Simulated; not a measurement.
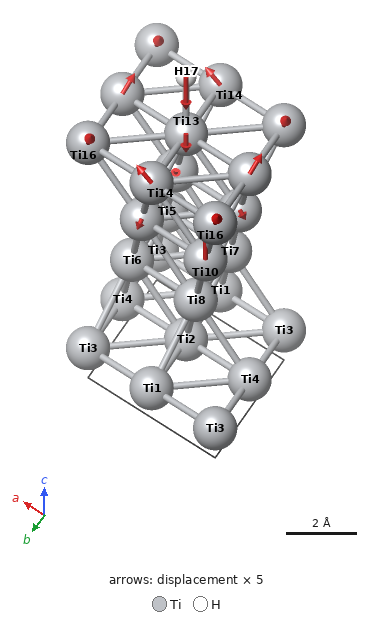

A constrained relaxation of a slab of composition Ti$_{16}$H (cut from the Fm-3m phase). The starting structure is drawn; red arrows show the displacements, 5 times their true length.

A ball-and-stick model of the cell of the calculation, outlined in the plane, without the vacuum (origin shifted), seen from a free direction.

Case: H put at a top Ti site. The slab is the (1 1 1) face of Ti with H on it. 8 atoms are held fixed.

Computed with DFT PBE+D3(BJ), scalar-relativistic, plane waves, PAW. Set-up: plane-wave cutoff 420 eV; k-point mesh 6 × 6 × 1; occupations gaussian; smearing width 0.1 eV; no spin polarisation; dipole correction; atoms relaxed in a fixed cell; force threshold 0.03 eV/Å; at most 70 steps.

> What happened in the run?

Over 6 accepted moves (8 points after the start) the energy falls by 0.140 eV per cell of the calculation. The largest force component left free by the constraints goes from 0.62 to 0.013 eV/Å. The line search rejected the trial step at point 4 of the run, counted from 0. 1 step only repeated the SCF at the same geometry. The atom that moves furthest is the H atom (0.22 Å along the normal (−c)). By element the largest moves are H 0.22 Å, Ti 0.22 Å. The cell doesn't change. Near-neighbour distances that change, for instance: Ti–Ti 2.889 → 3.070 Å, Ti–Ti 2.855 → 3.019 Å, Ti–Ti 2.855 → 2.691 Å, Ti–Ti 2.766 → 2.862 Å.

Limits of the set-up: the periodic images lie only 5.7 Å apart, so the values are limited by the cell's size.

Cost: the PBE+D3(BJ) relaxation behind this (17 atoms in its input) took 2.6 min of wall time on 2 threads of Intel Xeon 6975P-C (Granite Rapids), with a peak memory of 1.5 GiB. Launch command: `dft run input.yaml --threads 2 --pin off --max-ram 5120MiB --backend cpu --events-out ev --progress --plain --runs-dir out`. The host was shared with other jobs. The program was a development build.
